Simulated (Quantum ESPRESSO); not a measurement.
# MgS (Niningerite) (Fm-3m) in Quantum ESPRESSO: reference runs

Reference runs on MgS (Niningerite): the cell as given and a disturbed copy.

All numbers are computed with Quantum ESPRESSO 7.5; they aren't measurements. Logs are shortened: lines on timing, memory, paths and dates and some standing lists are left out, and cuts for length are marked.

## (1) The structure

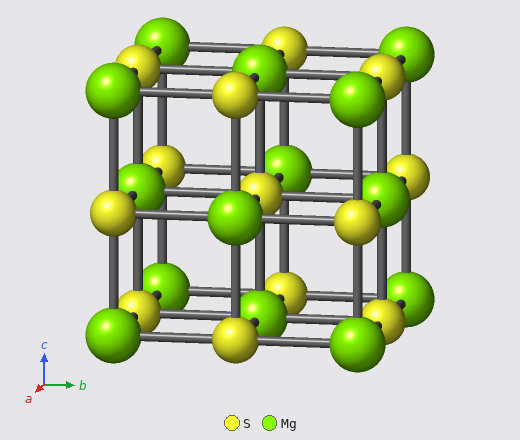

The structure, seen slightly off an axis (sulfur yellow, magnesium green).

## (2) Single point, PBEsol

The input, pw.in:

```
&CONTROL
  calculation = 'scf'
  prefix = 'pwscf'
  outdir = './tmp'
  pseudo_dir = './pseudo'
  tprnfor = .true.
  tstress = .true.
  disk_io = 'low'
/
&SYSTEM
  ibrav = 0
  nat = 2
  ntyp = 2
  ecutwfc = 45
  ecutrho = 360
  nbnd = 14
  occupations = 'smearing'
  smearing = 'fd'
  degauss = 0.00367493
/
&ELECTRONS
  conv_thr = 4d-10
  electron_maxstep = 120
  mixing_beta = 0.5
/
ATOMIC_SPECIES
S     32.0600 s_pbesol_v1.4.uspp.F.UPF
Mg    24.3050 mg_pbesol_v1.4.uspp.F.UPF
CELL_PARAMETERS angstrom
   0.0000000000    2.6016500000    2.6016500000
   2.6016500000    0.0000000000    2.6016500000
   2.6016500000    2.6016500000    0.0000000000
ATOMIC_POSITIONS crystal
S      0.5000000000    0.5000000000    0.5000000000
Mg     0.0000000000    0.0000000000    0.0000000000
K_POINTS automatic
9 9 9 0 0 0
```

The input, pp_density.in:

```
&INPUTPP
  prefix = 'pwscf'
  outdir = './tmp'
  filplot = 'density.dat'
  plot_num = 0
/
&PLOT
  nfile = 1
  filepp(1) = 'density.dat'
  iflag = 3
  output_format = 6
  fileout = 'density.cube'
/
```

The input, pp_potential.in:

```
&INPUTPP
  prefix = 'pwscf'
  outdir = './tmp'
  filplot = 'potential.dat'
  plot_num = 11
/
&PLOT
  nfile = 1
  filepp(1) = 'potential.dat'
  iflag = 3
  output_format = 6
  fileout = 'potential.cube'
/
```

Potentials or basis: GBRV 1.5 PBEsol.

Run with:

```bash
OMP_NUM_THREADS=1 mpirun -n 2 pw.x -nk 2 -in pw.in > pw.out
OMP_NUM_THREADS=1 mpirun -n 1 pp.x -in pp_density.in > pp_density.out
OMP_NUM_THREADS=1 mpirun -n 1 pp.x -in pp_potential.in > pp_potential.out
```

pw.out:

```text
This program is part of the open-source Quantum ESPRESSO suite
     for quantum simulation of materials; please cite
         "P. Giannozzi et al., J. Phys.:Condens. Matter 21 395502 (2009);
         "P. Giannozzi et al., J. Phys.:Condens. Matter 29 465901 (2017);
         "P. Giannozzi et al., J. Chem. Phys. 152 154105 (2020);
     in publications or presentations arising from this work. More details at

     Message from routine setup:
     using ibrav=0 with symmetry is DISCOURAGED, use correct ibrav instead

     K-points division:     npool     =       2
     Subspace diagonalization in iterative solution of the eigenvalue problem:
     a serial algorithm will be used

     G-vector sticks info
     --------------------
     sticks:   dense  smooth     PW     G-vecs:    dense   smooth      PW
     Sum        1189     595    187                27317     9721    1687

     Using Slab Decomposition

     bravais-lattice index     =            0
     lattice parameter (alat)  =       6.9528  a.u.
     unit-cell volume          =     237.6694 (a.u.)^3
     number of atoms/cell      =            2
     number of atomic types    =            2
     number of electrons       =        16.00
     number of Kohn-Sham states=           14
     kinetic-energy cutoff     =      45.0000  Ry
     charge density cutoff     =     360.0000  Ry
     scf convergence threshold =      4.0E-10
     mixing beta               =       0.5000
     number of iterations used =            8  plain     mixing
     Exchange-correlation= SLA  PW   PSX  PSC
                           (   1   4  10   8   0   0   0)

     celldm(1)=   6.952848  celldm(2)=   0.000000  celldm(3)=   0.000000
     celldm(4)=   0.000000  celldm(5)=   0.000000  celldm(6)=   0.000000

     crystal axes: (cart. coord. in units of alat)
               a(1) = (   0.000000   0.707107   0.707107 )
               a(2) = (   0.707107   0.000000   0.707107 )
               a(3) = (   0.707107   0.707107   0.000000 )

     reciprocal axes: (cart. coord. in units 2 pi/alat)
               b(1) = ( -0.707107  0.707107  0.707107 )
               b(2) = (  0.707107 -0.707107  0.707107 )
               b(3) = (  0.707107  0.707107 -0.707107 )

     PseudoPot. # 1 for S  read from file:
     s_pbesol_v1.4.uspp.F.UPF
     Pseudo is Ultrasoft + core correction, Zval =  6.0
     Generated by new atomic code, or converted to UPF format
     Using radial grid of  907 points,  6 beta functions with:
                l(1) =   0
                l(2) =   0
                l(3) =   1
                l(4) =   1
                l(5) =   2
                l(6) =   2
     Q(r) pseudized with  8 coefficients,  rinner =    1.300   1.300   1.300
                                                       1.300   1.300

     PseudoPot. # 2 for Mg read from file:
     mg_pbesol_v1.4.uspp.F.UPF
     Pseudo is Ultrasoft, Zval = 10.0
     Generated by new atomic code, or converted to UPF format
     Using radial grid of  821 points,  7 beta functions with:
                l(1) =   0
                l(2) =   0
                l(3) =   0
                l(4) =   1
                l(5) =   1
                l(6) =   2
                l(7) =   2
     Q(r) pseudized with  8 coefficients,  rinner =    1.200   1.200   1.200
                                                       1.200   1.200

     atomic species   valence    mass     pseudopotential
     S                 6.00    32.06000     S ( 1.00)
     Mg               10.00    24.30500     Mg( 1.00)

     48 Sym. Ops., with inversion, found

   Cartesian axes

     site n.     atom                  positions (alat units)
         1        S      tau(   1) = (   0.7071068   0.7071068   0.7071068  )
         2        Mg     tau(   2) = (   0.0000000   0.0000000   0.0000000  )

     number of k points=    35  Fermi-Dirac smearing, width (Ry)=  0.0037
                       cart. coord. in units 2pi/alat
        k(    1) = (   0.0000000   0.0000000   0.0000000), wk =   0.0027435
        k(    2) = (   0.0785674   0.0785674  -0.0785674), wk =   0.0219479
        k(    3) = (   0.1571348   0.1571348  -0.1571348), wk =   0.0219479
        k(    4) = (   0.2357023   0.2357023  -0.2357023), wk =   0.0219479
        k(    5) = (   0.3142697   0.3142697  -0.3142697), wk =   0.0219479
        k(    6) = (   0.1571348   0.0000000  -0.0000000), wk =   0.0164609
[... 27 lines left out ...]
        k(   34) = (  -0.0000000  -0.4714045   0.6285394), wk =   0.0658436
        k(   35) = (  -0.0785674  -0.3928371   0.7071068), wk =   0.0658436

     Dense  grid:    27317 G-vectors     FFT dimensions: (  45,  45,  45)

     Smooth grid:     9721 G-vectors     FFT dimensions: (  30,  30,  30)

     Initial potential from superposition of free atoms

     starting charge      15.6997, renormalised to      16.0000
     Starting wfcs are    9 randomized atomic wfcs +    5 random wfcs

     Self-consistent Calculation

     iteration #  1     ecut=    45.00 Ry     beta= 0.50
     Davidson diagonalization with overlap
     ethr =  1.00E-02,  avg # of iterations =  7.7

     Threshold (ethr) on eigenvalues was too large:
     Diagonalizing with lowered threshold

     Davidson diagonalization with overlap
     ethr =  9.77E-04,  avg # of iterations =  1.0

     total energy              =    -149.32235116 Ry
     estimated scf accuracy    <       0.15546689 Ry

     iteration #  2     ecut=    45.00 Ry     beta= 0.50
     Davidson diagonalization with overlap
     ethr =  9.72E-04,  avg # of iterations =  1.9
[... 36 lines left out ...]
     total energy              =    -149.34613636 Ry
     estimated scf accuracy    <          9.9E-09 Ry

     iteration #  8     ecut=    45.00 Ry     beta= 0.50
     Davidson diagonalization with overlap
     ethr =  6.19E-11,  avg # of iterations =  2.2

     End of self-consistent calculation

          k = 0.0000 0.0000 0.0000 (  1243 PWs)   bands (ev):

   -68.1828 -35.1390 -35.1390 -35.1390  -6.4988   6.1801   6.1801   6.1801
     9.7733  13.9939  13.9939  13.9939  16.3934  16.3934

          k = 0.0786 0.0786-0.0786 (  1224 PWs)   bands (ev):

   -68.1828 -35.1398 -35.1391 -35.1391  -6.3770   5.2973   6.0974   6.0974
    10.4642  13.7025  14.2102  14.2102  15.8447  15.8447

          k = 0.1571 0.1571-0.1571 (  1221 PWs)   bands (ev):
[... 156 lines left out ...]
   -68.1824 -35.1440 -35.1427 -35.1413  -4.7740   2.4276   3.2025   4.3179
    10.4165  12.5503  15.2734  15.8020  19.0878  20.3010

          k =-0.0786-0.3928 0.7071 (  1210 PWs)   bands (ev):

   -68.1824 -35.1436 -35.1429 -35.1414  -4.7877   2.5898   3.1617   4.0381
    11.3079  13.4232  13.7562  15.1844  19.6764  19.9387

     the Fermi energy is     7.4332 ev

!    total energy              =    -149.34613637 Ry
     estimated scf accuracy    <          6.4E-11 Ry
     smearing contrib. (-TS)   =      -0.00000000 Ry
     internal energy E=F+TS    =    -149.34613637 Ry

     The total energy is F=E-TS. E is the sum of the following terms:
     one-electron contribution =     -98.58173491 Ry
     hartree contribution      =      51.05610622 Ry
     xc contribution           =     -25.10703115 Ry
     ewald contribution        =     -76.71347653 Ry

     convergence has been achieved in   8 iterations

     Forces acting on atoms (cartesian axes, Ry/au):

     atom    1 type  1   force =     0.00000000    0.00000000    0.00000000
     atom    2 type  2   force =    -0.00000000    0.00000000    0.00000000

     Total force =     0.000000     Total SCF correction =     0.000000

     Computing stress (Cartesian axis) and pressure

          total   stress  (Ry/bohr**3)                   (kbar)     P=      -10.62
  -0.00007216  -0.00000000  -0.00000000          -10.62       -0.00       -0.00
  -0.00000000  -0.00007216  -0.00000000           -0.00      -10.62       -0.00
  -0.00000000  -0.00000000  -0.00007216           -0.00       -0.00      -10.62

=------------------------------------------------------------------------------=
   JOB DONE.
=------------------------------------------------------------------------------=
```

pp_density.out:

```text
This program is part of the open-source Quantum ESPRESSO suite
     for quantum simulation of materials; please cite
[... 5 lines left out ...]

     IMPORTANT: XC functional enforced from input :
     Exchange-correlation= PBESOL
                           (   1   4  10   8   0   0   0)
     Any further DFT definition will be discarded
     Please, verify this is what you really want

     G-vector sticks info
     --------------------
     sticks:   dense  smooth     PW     G-vecs:    dense   smooth      PW
     Sum        1189     595    187                27317     9721    1687

     Using Slab Decomposition

     Calling punch_plot, plot_num =   0
     Writing data to file  density.dat
     Reading data from file  density.dat

     Writing data to be plotted to file density.cube
     Plot Type: 3D                     Output format: Gaussian cube

=------------------------------------------------------------------------------=
   JOB DONE.
=------------------------------------------------------------------------------=
```

pp_potential.out:

```text
This program is part of the open-source Quantum ESPRESSO suite
     for quantum simulation of materials; please cite
[... 5 lines left out ...]

     IMPORTANT: XC functional enforced from input :
     Exchange-correlation= PBESOL
                           (   1   4  10   8   0   0   0)
     Any further DFT definition will be discarded
     Please, verify this is what you really want

     G-vector sticks info
     --------------------
     sticks:   dense  smooth     PW     G-vecs:    dense   smooth      PW
     Sum        1189     595    187                27317     9721    1687

     Using Slab Decomposition

     Calling punch_plot, plot_num =  11
     Writing data to file  potential.dat
     Reading data from file  potential.dat

     Writing data to be plotted to file potential.cube
     Plot Type: 3D                     Output format: Gaussian cube

=------------------------------------------------------------------------------=
   JOB DONE.
=------------------------------------------------------------------------------=
```

It took 10 s on 2 MPI ranks of Arm Neoverse V2, shared host; peak memory 0.2 GiB.

What came out:

```yaml
Free_energy: -2031.9577 eV
Pressure: -1.1 GPa
Band_gap_on_the_k_mesh: 2.84 eV, indirect (least direct gap 3.59 eV)
```

Levels at points of the mesh, in eV from the valence-band top:
```
           k point  band 5  band 6  band 7  band 8  band 9  band 10  band 11  band 12
(0.00, 0.00, 0.00)  -12.68    0.00    0.00    0.00    3.59     7.81     7.81     7.81
```

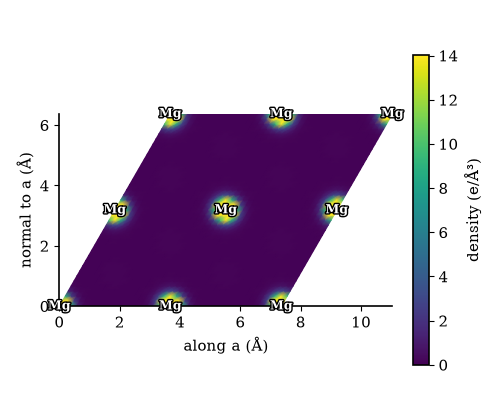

Electron density as the program wrote it (valence pseudo-density) in the ac plane at y = 0.000 (fractional), which holds Mg.

Caveat: an odd mesh through Γ misses points on the zone boundary, where band edges often lie. As with any semilocal functional, this PBEsol gap is likely too small.

[end of part 1 of 2]
